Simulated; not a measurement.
A point defect in HfS3. A set of calculations on one system.

Supercell: a = 10.54 Å, b = 11.65 Å, c = 12.54 Å, α = 105.56°, β = 96.27°, γ = 111.39°.

These are results of an electronic-structure code, DFT PBE, scalar-relativistic, plane waves, PAW, not measurements.

Core electrons are frozen (PAW), so the maps are meaningful between the atoms, not at the nuclei.

## 1. The defect

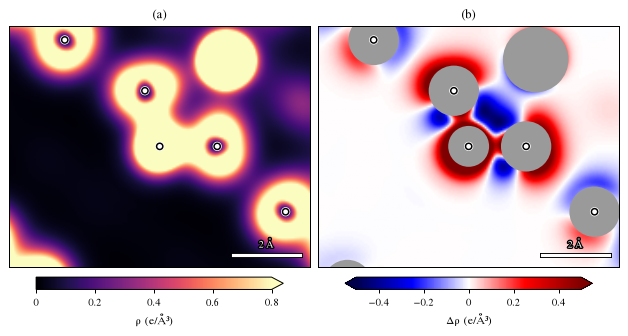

A point defect in HfS3, in a 64-site supercell (relaxed): (a) valence pseudo-density and (b) its difference from the perfect crystal, on a plane through the defect site (centre) and two of its neighbours; periodic copies of the defect may show near the edges. Circles mark nuclei; grey discs cover the cores in (b).

Host space group P2_1/m; k mesh 1×1×1 (Γ alone, too coarse to place levels well against the band edges), Gaussian smearing of 0.05 eV; spin-polarised. The host cell comes from a database of computed structures, not from a measurement. The defect started at one place with small seeded moments; other sites and spin states weren't tried.

Which defect is it: a hafnium vacancy, interstitial N or a sulfur vacancy?

Interstitial N: the cell holds an extra atom off the host sites. Counted by group (filled d shells left out), the cell holds 5 valence electrons more than the perfect one.

## 2. Spin

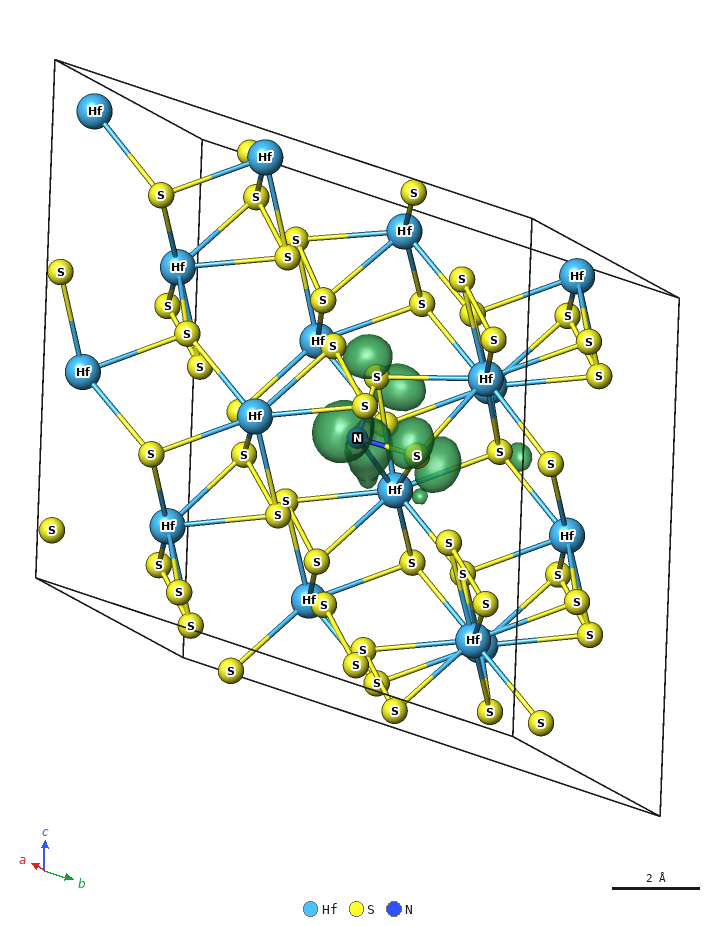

Interstitial N in HfS3 (64-site supercell, relaxed). Spin density (up less down): green surfaces at +0.03, none at −0.03 e/Å³, in the supercell (defect at the centre) seen at an oblique angle.

How large is the moment, and where does it sit?

The supercell carries 1.0 μB.
The unpaired spin is localised: about 85 % of it stands above the even share that like atoms far from the site hold, and about 65 % lies on the four atoms within 2.3 Å of the site, out of 65. The largest shares are on the N atom at the site (30 %), two S atoms 1.7 Å from the site (30 % together) and one S atom 3.9 Å from the site (under 10 %).
Shares are sums over atomic cells sized by the Bader volumes, so neighbours' cells catch the tails of the central atom's orbitals, and their own moments can be near zero or opposite.

## 3. States near the Fermi level

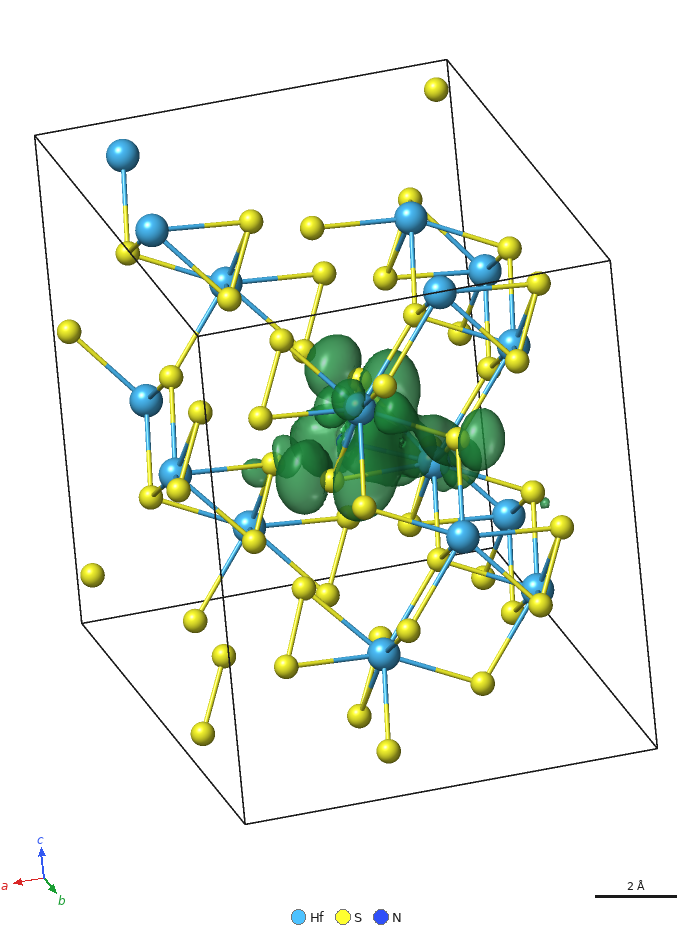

Interstitial N in HfS3 (64-site supercell, relaxed). Density of the Kohn–Sham states between +0.19 and +0.25 eV from the Fermi level (set midway between the highest filled and lowest empty level), scaled to one electron: green surface at 0.008 1/Å³, in the supercell (defect at the centre) seen at an oblique angle.

Is this a localised defect state, and where does it sit?

The state is localised: about 80 % of it stands above the even share that like atoms far from the site hold, and about 60 % lies on the four atoms within 2.3 Å of the site, out of 65. The largest shares are on the N atom at the site (25 %), two S atoms 1.7 Å from the site (30 % together), one S atom 3.9 Å from the site (under 10 %) and one Hf atom 2.3 Å from the site (under 10 %).
- Shares are sums over atomic cells sized by the Bader volumes.
- Projected on a minimal set of atomic orbitals, a measure other than the cells, its character is S 3p (45 %), N 2p (30 %) and Hf 5d (25 %).
- The window holds 1 spin-orbital, empty, all of one spin.
- The perfect supercell's gap on this k mesh is 1.2 eV (semilocal functionals narrow gaps, and a coarse mesh can miss the band edges).

## 4. Changing the charge

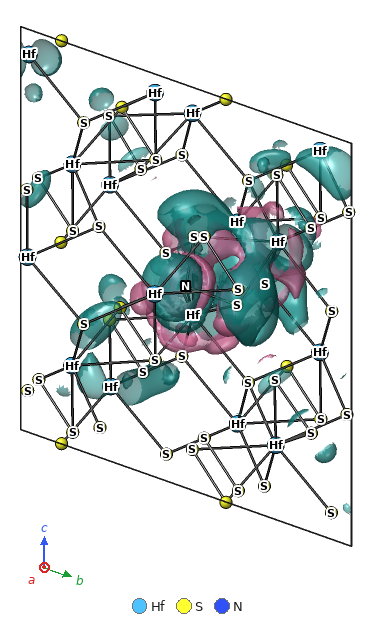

*Interstitial N in HfS3 (64-site supercell, charge −1 at the neutral defect's positions). Change of density from the neutral defect, for each electron added, positive where density is gained: teal surfaces at +0.004 and pink ones at −0.004 1/Å³, in the supercell (defect at the centre) seen along the a axis (the regions close to the nuclei are left out). Cores are masked to 1.0 Å (Hf), 0.7 Å (S) and 0.6 Å (N).*

Host space group P2_1/m; k mesh 1×1×1 (Γ alone, too coarse to place levels well against the band edges), Gaussian smearing of 0.05 eV; spin-polarised; the charge is compensated by a uniform background, with no correction for the cell's size. The N atom has relaxed 1.2 Å away from where it was put; distances are from its end position. The host cell comes from a database of computed structures, not from a measurement. The defect started at one place with small seeded moments; other sites and spin states weren't tried.

Where does the charge come from or go?

The map is the change of the whole density, so it holds the host's screening as well as the carrier: about 20 % of it stands above the even share that like atoms far from the site hold, and about 20 % lies on the four atoms within 2.3 Å of the site, out of 65. The largest shares are on the N atom at the site (10 %) and two S atoms 1.7 Å from the site (10 % together).
Shares are sums over atomic cells sized by the Bader volumes.
The moment goes from 1.0 to 0.0 μB.
The moment changes by about one μB, so the electron added is of one spin; this alone doesn't say whether it belongs to the defect or to a host band.

Run times: 110 s (neutral defect), 7.5 s (perfect supercell), 30 s (state densities) and 120 s (charged defect), on 8 threads of AMD EPYC 7R43 64-Core Processor (Zen 3) (shared host).
